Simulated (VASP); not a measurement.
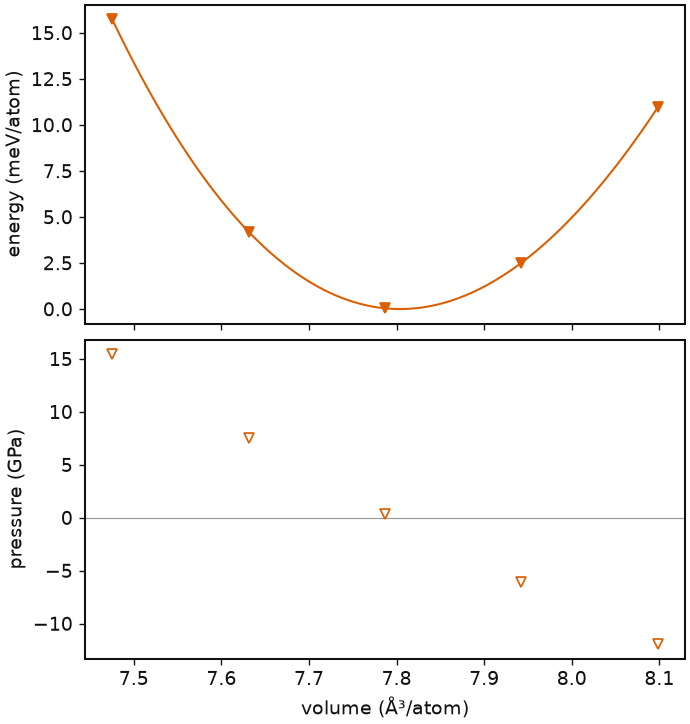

The figure shows the energy and pressure against volume for SiO₂, space group P4_2/mnm (No. 136).

Cell as given: a = 4.181 Å, b = 4.181 Å, c = 2.673 Å, α = 90.00°, β = 90.00°, γ = 90.00°; 6 atoms.

How it was computed, with VASP 6.6.1: plane-wave DFT, no spin polarisation; energies at scaled volumes of the given cell, shape and fractions fixed, counted from the fit's minimum, third-order Birch-Murnaghan fit. Level: r2SCAN.

```json
{"setting": "k mesh", "value": "6×6×8"}
{"setting": "occupations", "value": "Gaussian"}
{"setting": "smearing width", "value": "0.02 eV"}
{"setting": "potentials", "value": "VASP PAW PBE potentials, recommended"}
{"setting": "wave cutoff", "value": "520 eV"}
```

Q: Give the fitted equation-of-state parameters.

A: A third-order Birch–Murnaghan fit gives V0 = 7.80 Å³/atom, B0 = 338 GPa and B′ = 4.3.

Q: What does the pressure do across the range?

A: It falls from 15.43 GPa at volume 7.4753 Å³/atom to −11.94 GPa at 8.0982 Å³/atom, and changes sign near 7.80 Å³/atom.

Limits of the calculation: the atomic fractions, and in a volume scan the shape, are frozen while scaling, which makes layered, chain and framework solids too stiff.

Run times: 6 timed runs behind this (r2SCAN equation of state; inputs of 6 atoms) took 34 s to 3.1 min of wall time each (median 38 s), on 2 MPI ranks of Intel Xeon 6975P-C (Granite Rapids). Launch command: `mpirun -np 2 vasp_std > vasp.out`. The hosts were shared with other jobs.
